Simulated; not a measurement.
# CdGa2Se4: a line through a two-coordinate scan, part 2 of 2

How does the energy of CdGa₂Se₄ (I-4, No. 82; 7 atoms in the cell) vary with c/a of the conventional cell, at volume per atom = 29.17 Å³?

DFT PBE, scalar-relativistic, plane waves, PAW.

## Step 8: The run at (29.17 Å³, 1.932)

input.yaml

```yaml
crystal:
  lattice:
    - [-2.9781855502, 2.9781855502, 5.7547479386]
    - [2.9781855502, -2.9781855502, 5.7547479386]
    - [2.9781855502, 2.9781855502, -5.7547479386]
  atoms:
    - { symbol: Cd, position: [0.0, 0.0, 0.0] }
    - { symbol: Ga, position: [0.75, 0.25, 0.5] }
    - { symbol: Ga, position: [0.5, 0.5, 0.0] }
    - { symbol: Se, position: [0.3993751884, 0.4102996677, 0.5341111635] }
    - { symbol: Se, position: [0.5897003323, 0.1238114958, 0.9890755206] }
    - { symbol: Se, position: [0.8761885042, 0.8652640249, 0.4658888365] }
    - { symbol: Se, position: [0.1347359751, 0.6006248116, 0.0109244794] }
basis:
  ecutwfc: 420
kpoints:
  mp_grid: { grid: [4, 4, 4] }
hamiltonian:
  xc: pbe
scf:
  occupations: { method: gaussian, width: 0.05 }
output:
  forces: true
  stress: true
  eigenvalues: true
```

Run with:

```sh
$ dft run input.yaml --threads 2 --pin off --max-ram 4096MiB --backend cpu --events-out ev --progress --plain --runs-dir out
```

Log, shortened:

```text
Warning: RAYON_NUM_THREADS=2 ignored (pool sized by the plan → 2); use --threads N
[...]
Pseudopotentials: kind: paw
Pseudopotential: Cd, paw, valence charge 20, recommended cutoff 420 eV (normal), Cd.paw
Pseudopotential: Ga, paw, valence charge 13, recommended cutoff 420 eV (normal), Ga.paw
Pseudopotential: Se, paw, valence charge 16, recommended cutoff 420 eV (normal), Se.paw
Functional definition: PBE
[...]
Crystal: 7 atoms, lattice volume = 204.169 Å³
Basis set: ecut = 420 eV, 3967 PW (Γ), exchange–correlation on 96×96×96 points (8 copies of the dense FFT grid, shifted against one another)
Bands: 66, of which v1, the nominal top of the filled ones, is band 55 counted from 1 (54 counted from 0)
Symmetry: 4 space group operations
Space group: I-4 (ITA 82), of the structure as read, at distance tolerance 5.9e-5 Å
k-points: 14 of 64 (time reversal used)
[...]
SCF iter   7: F=-37701.021912 eV  HF=-37701.021912 eV  |F-HF|=2.21e-8  |Δ(HF+E_count)|=   1.68e-7  Δρ=2.79e-6  dr2=1.72e-8  ethr=9.09e-11  ⟨swp⟩=6.3  Hψ=3472  notcnv=0
[...]
SCF converged after 7 iterations
Free energy (F): -37701.021912 eV
[...]
E sigma→0 (E₀):  -37701.021912 eV
Fermi energy:    5.721450 eV
[...]
--- Forces (eV/Å), atoms counted from 1 ---
  atom   1  Cd     0.00000000    -0.00000000     0.00000000
  atom   2  Ga    -0.00000000    -0.00000000     0.00000000
  atom   3  Ga     0.00000000     0.00000000     0.00000000
  atom   4  Se    -0.14299204     0.21471505    -0.22130048
  atom   5  Se     0.21471505     0.14299204     0.22130048
  atom   6  Se     0.14299204    -0.21471505    -0.22130048
  atom   7  Se    -0.21471505    -0.14299204     0.22130048
[...]
--- Stress (GPa, compression-positive) ---
       -3.012894      -0.000000      -0.000000
        0.000000      -3.012894      -0.000000
       -0.000000      -0.000000      -3.736787
  P = ⅓ Tr σ = -3.2542 GPa (-32.542 kbar)
--- Band table (eV; the first three rows and the last of 14) ---
[...]
```

Wall time 6.8 s (2 threads of Intel Xeon Platinum 8488C (Sapphire Rapids), shared host); peak memory 0.6 GiB.

Energy on the map's scale: 25 meV/atom.

## Step 9: The run at (29.17 Å³, 1.992)

input.yaml: that of step 8 with these lines changed.

```diff
@@ -2,5 +2,5 @@
   lattice:
-    - [-2.9781855502, 2.9781855502, 5.7547479386]
-    - [2.9781855502, -2.9781855502, 5.7547479386]
-    - [2.9781855502, 2.9781855502, -5.7547479386]
+    - [-2.9483780311, 2.9483780311, 5.8716948489]
+    - [2.9483780311, -2.9483780311, 5.8716948489]
+    - [2.9483780311, 2.9483780311, -5.8716948489]
   atoms:
```

Run with:

```sh
$ dft run input.yaml --threads 2 --pin off --max-ram 4096MiB --backend cpu --events-out ev --progress --plain --runs-dir out
```

Log, shortened:

```text
Warning: RAYON_NUM_THREADS=2 ignored (pool sized by the plan → 2); use --threads N
[...]
[... 5 set-up lines as earlier in the session ...]
[...]
Crystal: 7 atoms, lattice volume = 204.169 Å³
Basis set: ecut = 420 eV, 3931 PW (Γ), exchange–correlation on 100×100×100 points (8 copies of the dense FFT grid, shifted against one another)
Bands: 66, of which v1, the nominal top of the filled ones, is band 55 counted from 1 (54 counted from 0)
[... 2 set-up lines as earlier in the session ...]
k-points: 14 of 64 (time reversal used)
[...]
SCF iter   7: F=-37700.991493 eV  HF=-37700.991493 eV  |F-HF|=2.87e-8  |Δ(HF+E_count)|=   1.68e-7  Δρ=2.90e-6  dr2=1.84e-8  ethr=9.09e-11  ⟨swp⟩=6.5  Hψ=3473  notcnv=0
[...]
SCF converged after 7 iterations
Free energy (F): -37700.991493 eV
[...]
E sigma→0 (E₀):  -37700.991493 eV
Fermi energy:    5.730310 eV
[...]
--- Forces (eV/Å), atoms counted from 1 ---
  atom   1  Cd     0.00000000    -0.00000000    -0.00000000
  atom   2  Ga     0.00000000    -0.00000000     0.00000000
  atom   3  Ga     0.00000000     0.00000000    -0.00000000
  atom   4  Se    -0.10699723     0.16532022    -0.28645504
  atom   5  Se     0.16532022     0.10699723     0.28645504
  atom   6  Se     0.10699723    -0.16532022    -0.28645504
  atom   7  Se    -0.16532022    -0.10699723     0.28645504
[...]
--- Stress (GPa, compression-positive) ---
       -2.690792      -0.000000       0.000000
        0.000000      -2.690792       0.000000
        0.000000       0.000000      -4.352084
  P = ⅓ Tr σ = -3.2446 GPa (-32.446 kbar)
--- Band table (eV; the first three rows and the last of 14) ---
[...]
```

Wall time 5.8 s (2 threads of Intel Xeon Platinum 8488C (Sapphire Rapids), shared host); peak memory 0.61 GiB.

On the map this point reads 29 meV/atom.

## Step 10: The run at (29.17 Å³, 2.052)

input.yaml: that of step 9 with these lines changed.

```diff
@@ -2,5 +2,5 @@
   lattice:
-    - [-2.9483780311, 2.9483780311, 5.8716948489]
-    - [2.9483780311, -2.9483780311, 5.8716948489]
-    - [2.9483780311, 2.9483780311, -5.8716948489]
+    - [-2.9189227501, 2.9189227501, 5.9907970523]
+    - [2.9189227501, -2.9189227501, 5.9907970523]
+    - [2.9189227501, 2.9189227501, -5.9907970523]
   atoms:
```

Run with:

```sh
$ dft run input.yaml --threads 2 --pin off --max-ram 4096MiB --backend cpu --events-out ev --progress --plain --runs-dir out
```

Log, shortened:

```text
Warning: RAYON_NUM_THREADS=2 ignored (pool sized by the plan → 2); use --threads N
[...]
[... 5 set-up lines as earlier in the session ...]
[...]
Crystal: 7 atoms, lattice volume = 204.169 Å³
Basis set: ecut = 420 eV, 3997 PW (Γ), exchange–correlation on 100×100×100 points (8 copies of the dense FFT grid, shifted against one another)
Bands: 66, of which v1, the nominal top of the filled ones, is band 55 counted from 1 (54 counted from 0)
[... 2 set-up lines as earlier in the session ...]
k-points: 14 of 64 (time reversal used)
[...]
SCF iter   7: F=-37700.936188 eV  HF=-37700.936188 eV  |F-HF|=3.78e-8  |Δ(HF+E_count)|=   1.92e-7  Δρ=3.13e-6  dr2=2.19e-8  ethr=9.09e-11  ⟨swp⟩=6.6  Hψ=3490  notcnv=0
[...]
SCF converged after 7 iterations
Free energy (F): -37700.936188 eV
[...]
E sigma→0 (E₀):  -37700.936188 eV
Fermi energy:    5.734480 eV
[...]
--- Forces (eV/Å), atoms counted from 1 ---
  atom   1  Cd     0.00000000    -0.00000000    -0.00000000
  atom   2  Ga     0.00000000    -0.00000000     0.00000000
  atom   3  Ga     0.00000000     0.00000000    -0.00000000
  atom   4  Se    -0.07300262     0.11638340    -0.35290546
  atom   5  Se     0.11638340     0.07300262     0.35290546
  atom   6  Se     0.07300262    -0.11638340    -0.35290546
  atom   7  Se    -0.11638340    -0.07300262     0.35290546
[...]
--- Stress (GPa, compression-positive) ---
       -2.362923      -0.000000       0.000000
        0.000000      -2.362923       0.000000
        0.000000       0.000000      -5.037353
  P = ⅓ Tr σ = -3.2544 GPa (-32.544 kbar)
--- Band table (eV; the first three rows and the last of 14) ---
[...]
```

Wall time 6.3 s (2 threads of Intel Xeon Platinum 8488C (Sapphire Rapids), shared host); peak memory 0.63 GiB.

Energy on the map's scale: 37 meV/atom.

## Step 11: Point (29.17 Å³, 2.115)

input.yaml: that of step 10 with these lines changed.

```diff
@@ -2,5 +2,5 @@
   lattice:
-    - [-2.9189227501, 2.9189227501, 5.9907970523]
-    - [2.9189227501, -2.9189227501, 5.9907970523]
-    - [2.9189227501, 2.9189227501, -5.9907970523]
+    - [-2.8897445778, 2.8897445778, 6.1123877309]
+    - [2.8897445778, -2.8897445778, 6.1123877309]
+    - [2.8897445778, 2.8897445778, -6.1123877309]
   atoms:
```

Run with:

```sh
$ dft run input.yaml --threads 2 --pin off --max-ram 4096MiB --backend cpu --events-out ev --progress --plain --runs-dir out
```

Log, shortened:

```text
[...]
SCF converged after 7 iterations
Free energy (F): -37700.853918 eV
[...]
E sigma→0 (E₀):  -37700.853918 eV
Fermi energy:    5.734006 eV
[...]
--- Forces (eV/Å), atoms counted from 1 ---
  atom   1  Cd     0.00000000    -0.00000000     0.00000000
  atom   2  Ga    -0.00000000    -0.00000000     0.00000000
  atom   3  Ga     0.00000000     0.00000000     0.00000000
  atom   4  Se    -0.04151641     0.06773350    -0.42006637
  atom   5  Se     0.06773350     0.04151641     0.42006637
  atom   6  Se     0.04151641    -0.06773350    -0.42006637
  atom   7  Se    -0.06773350    -0.04151641     0.42006637
[...]
--- Stress (GPa, compression-positive) ---
       -2.025485      -0.000000      -0.000000
        0.000000      -2.025485      -0.000000
       -0.000000      -0.000000      -5.791147
  P = ⅓ Tr σ = -3.2807 GPa (-32.807 kbar)
--- Band table (eV; the first three rows and the last of 14) ---
[...]
```

It took 6.6 s on 2 threads of Intel Xeon Platinum 8488C (Sapphire Rapids), shared host; peak memory 0.62 GiB.

On the map this point reads 49 meV/atom.

## Step 12: The line in numbers

This closing draws on all 2 parts.

```
c/a of the conventional cell  step  energy (meV/atom)  slope (meV/atom per unit)  pressure (GPa)  band gap on the k-mesh (eV)  largest force on an atom (eV/Å)
                       1.662     3                 48                       −216           −3.65                         0.94                             0.58
                       1.713     4                 38                       −165           −3.52                         1.01                             0.51
                       1.765     5                 31                       −114           −3.42                         1.07                             0.45
                       1.819     6                 26                        −62           −3.34                         1.13                             0.40
                       1.875     7                 24                         −9           −3.29                         1.11                             0.36
                       1.932     8                 25                         45           −3.25                         1.09                             0.34
                       1.992     9                 29                        101           −3.25                         1.05                             0.35
                       2.052    10                 37                        158           −3.25                         0.99                             0.38
                       2.115    11                 49                        216           −3.28                         0.92                             0.43
```

Energies count from the relaxed crystal. Slopes come from the forces (and the stress, where the cell changes), not from differences of energies.

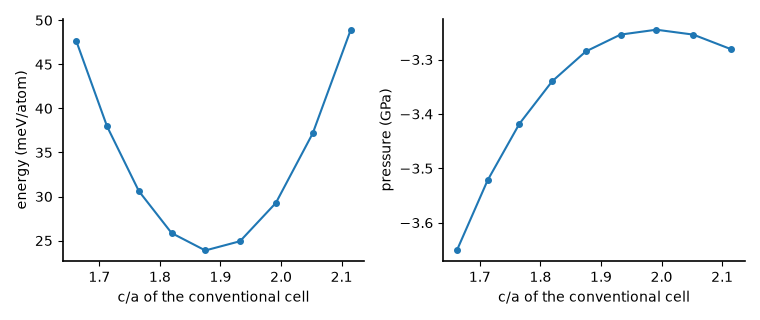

Energy and pressure along the line.

**Reading.** The lowest point of the line is at 1.875, 24 meV/atom from the zero. The highest point computed, at 2.115, lies 25 meV/atom above the lowest. This is one cut through a surface in two coordinates; the map's lowest point lies off it. The cutoff or the k-mesh is coarse on purpose, so the map is rough. A rigid map gives upper bounds: relaxing the other coordinates can only lower a point. The settings are coarse, so take the values as rough.

These are semilocal Kohn-Sham gaps, which aren't the measured quantity. Such gaps usually fall short of the measured ones.
